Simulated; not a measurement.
TiSi2: several calculations on one system

**1. Relaxation**

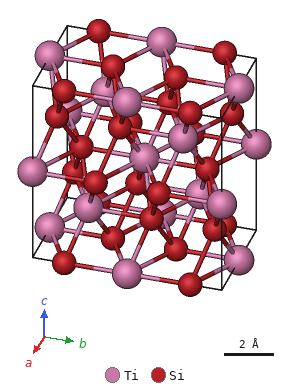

This is the input geometry for a relaxation of a crystal of TiSi₂ (set up in Fddd). A ball-and-stick model of the conventional cell (4 times the calculation's cell), seen from a free direction. Lengths and directions refer to the drawn axes.

All numbers below come from an electronic-structure code, DFT PBEsol, scalar-relativistic, plane waves, PAW.

Input
```yaml
crystal:
  lattice:
    - [0.0, 4.118, 4.2615]
    - [2.3865, 0.0, 4.2615]
    - [2.3865, 4.118, 0.0]
  atoms:
    - { symbol: Ti, position: [0.75, 0.75, 0.75] }
    - { symbol: Ti, position: [0.5, 0.5, 0.5] }
    - { symbol: Si, position: [0.083, 0.417, 0.083] }
    - { symbol: Si, position: [0.417, 0.083, 0.417] }
    - { symbol: Si, position: [0.167, 0.833, 0.167] }
    - { symbol: Si, position: [0.833, 0.167, 0.833] }
basis:
  ecutwfc: 420
kpoints:
  mp_grid: { grid: [10, 10, 10] }
hamiltonian:
  xc: pbesol
scf:
  occupations: { method: gaussian, width: 0.1 }
output:
  forces: true
  stress: true
  eigenvalues: true
relax:
  adjacent_minimum: "off"
  f_tol: 0.005
  max_steps: 80
  cell: { stress_tol: 0.05 }
```

Launched with:
```bash
dft run input.yaml --threads 2 --pin off --max-ram 5120MiB --backend cpu --events-out ev --progress --plain --runs-dir out
```

**What does the optimiser find from here?**

The largest moves relative to the cell, 0.026 Å, are those of Si3, Si4, Si5 and Si6. Si5 goes along −b. Ti stays in place. Cell: a 4.773 → 4.762 Å (−0.2 %), b 8.236 → 8.182 Å (−0.7 %), c 8.523 → 8.496 Å (−0.3 %). Volume −1.2 %. Some distances before and after: Ti1–Si3 2.754 → 2.732 Å, Si3–Si5 2.538 → 2.516 Å, Ti1–Ti2 3.194 → 3.180 Å, Ti1–Si3 (another image) 2.743 → 2.751 Å. The space group stays Fddd (No. 70). Over 5 accepted moves (6 points after the start) the energy falls by 2.6 meV per atom. Largest force component: 0.17 eV/Å at the start, under 0.0001 eV/Å at the end. Pressure: −1.76 GPa at the start and 0.00 GPa at the end. At 1 point the geometry stayed and the basis and grid were re-selected for the new cell (energy shift of less than 0.05 meV per atom at most each time).

**2. Relaxation**

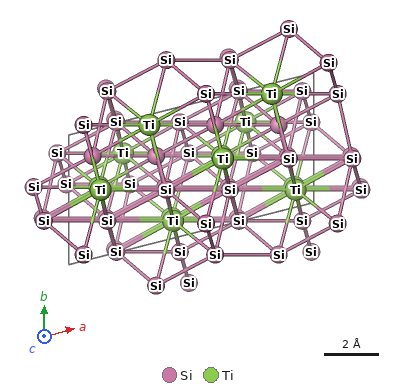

Starting structure of a slab of composition TiSi$_{2}$ (cut from the Fddd phase). A ball-and-stick model of the 2 × 1 repeat of the cell, outlined in the plane, without the vacuum (origin shifted), seen along the c axis.

Case: (1 1 1) slab, atoms relaxed. The slab is the (1 1 1) face of TiSi2.

These are results of DFT r2SCAN, scalar-relativistic, plane waves, PAW, not measurements.

The input:
```yaml
crystal:
  lattice:
    - [4.7597362623, 0.0, 0.0]
    - [1.2004318431, 4.7333086471, 0.0]
    - [0.0, 0.0, 25.227421456]
  atoms:
    - { symbol: Si, position: [0.6671505747, 0.3193740703, 0.2972955446] }
    - { symbol: Si, position: [0.5472255776, 0.8481102004, 0.3084022663] }
    - { symbol: Si, position: [0.1492793137, 0.4434650962, 0.3452576218] }
    - { symbol: Ti, position: [0.0102686803, 0.9767744791, 0.3581319387] }
    - { symbol: Ti, position: [0.6123224163, 0.5721293749, 0.3949872943] }
    - { symbol: Si, position: [0.4733117829, 0.1054387578, 0.4078616112] }
    - { symbol: Si, position: [0.075365519, 0.7007936536, 0.4447169667] }
    - { symbol: Si, position: [0.9554405218, 0.2295297837, 0.4558236884] }
    - { symbol: Si, position: [0.5574942579, 0.8248846795, 0.4926790439] }
    - { symbol: Ti, position: [0.4184836245, 0.3581940624, 0.5055533609] }
    - { symbol: Ti, position: [0.0205373605, 0.9535489582, 0.5424087164] }
    - { symbol: Si, position: [0.8815267271, 0.4868583411, 0.5552830333] }
    - { symbol: Si, position: [0.4835804632, 0.0822132369, 0.5921383888] }
    - { symbol: Si, position: [0.3636554661, 0.610949367, 0.6032451105] }
    - { symbol: Si, position: [0.9657092021, 0.2063042628, 0.6401004661] }
    - { symbol: Ti, position: [0.8266985687, 0.7396136457, 0.652974783] }
    - { symbol: Ti, position: [0.4287523047, 0.3349685415, 0.6898301385] }
    - { symbol: Si, position: [0.2897416713, 0.8682779244, 0.7027044554] }
basis:
  ecutwfc: 500
kpoints:
  mp_grid: { grid: [8, 7, 1] }
hamiltonian:
  xc: r2scan
scf:
  occupations: { method: gaussian, width: 0.1 }
output:
  forces: true
  eigenvalues: true
  write_density: true
  write_potential: true
  elf: true
  volumetric_format: npy
relax:
  adjacent_minimum: "off"
  f_tol: 0.02
  max_steps: 60
efield:
  axis: 3
  dipole_correction: true
  ramp_width: 0.04
```

Command:
```bash
dft run input.yaml --threads 2 --pin off --max-ram 5120MiB --backend cpu --events-out ev --progress --plain --runs-dir out
```

What does the optimiser find from here?

Answer. After 7 geometry steps the energy has fallen by 0.385 eV per cell of the calculation. Largest force component: 0.8 eV/Å at the start, 0.013 eV/Å at the end. The largest move relative to the layer's centre is that of Si1, 0.66 Å within the plane. Largest moves by element: Si 0.66 Å, Ti 0.10 Å. The cell doesn't change. Among the contacts that change: Si1–Si2 2.519 → 3.007 Å, Si1–Si3 2.678 → 3.154 Å, Si1–Si3 (another image) 2.789 → 2.375 Å, Si2–Si6 2.789 → 2.601 Å. Bond angles that change, for instance: Si1–Si2–Ti4 107.1° → 91.7°, Si2–Si1–Ti4 123.6° → 135.5°, Si1–Si2–Ti4 104.3° → 113.8°. Cost: 8.1 min on 2 threads of AMD EPYC 9R45 96-Core Processor (Zen 5), with other jobs on the host, peak memory 2.9 GiB.

The end point in the same view:

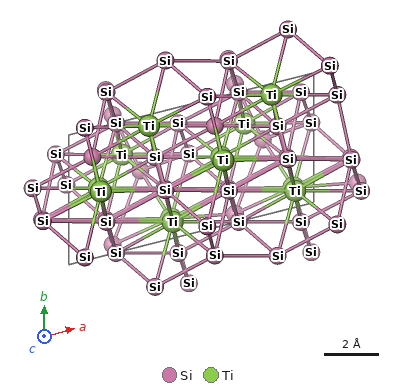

**3. A change**

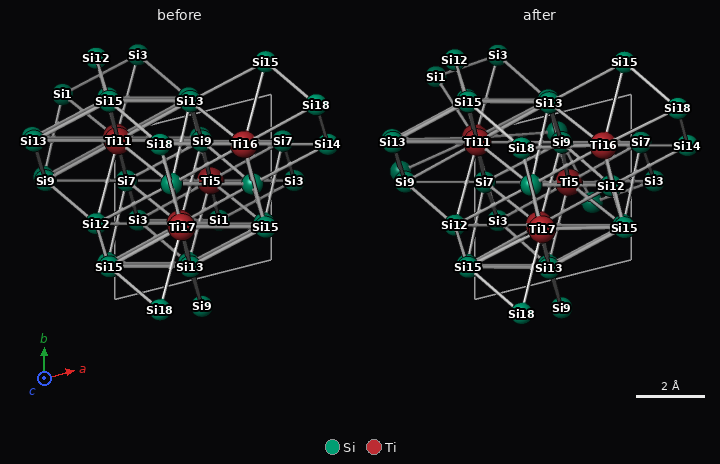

Left: a (1 1 1) slab of TiSi2 as cut from the relaxed bulk. Right: the same structure after one change, at the same scale. A ball-and-stick model of the cell of the calculation, outlined in the plane, without the vacuum, seen along the c axis.

Method: DFT r2SCAN, scalar-relativistic, plane waves, PAW. (plane-wave cutoff 500 eV; occupations gaussian; smearing width 0.1 eV; no spin polarisation) The k-mesh is chosen for each cell (8×7×9, 8×7×1).

The atoms of the slab are relaxed at the bulk's in-plane cell.

What does the change do?

Answer. The surface energy (mean of the two faces) falls from 2.19 to 2.05 J/m². The top spacing, between the Si and Ti planes, goes from 0.32 to 0.23 Å (−29.1 %), the bottom one (Si to Si) from 0.28 to 0.36 Å (+28.6 %). The cell doesn't change. A Si atom moves most relative to the layer's centre: 0.66 Å within the plane. Largest moves by element: Si 0.66 Å, Ti 0.10 Å. Near-neighbour distances before and after: Si–Si 2.519 → 2.361 to 3.007 Å, Si–Si 2.678 → 2.636 to 3.154 Å, Si–Si 2.789 → 2.375 to 2.872 Å, Si–Ti 2.740 → 2.645 to 2.893 Å.
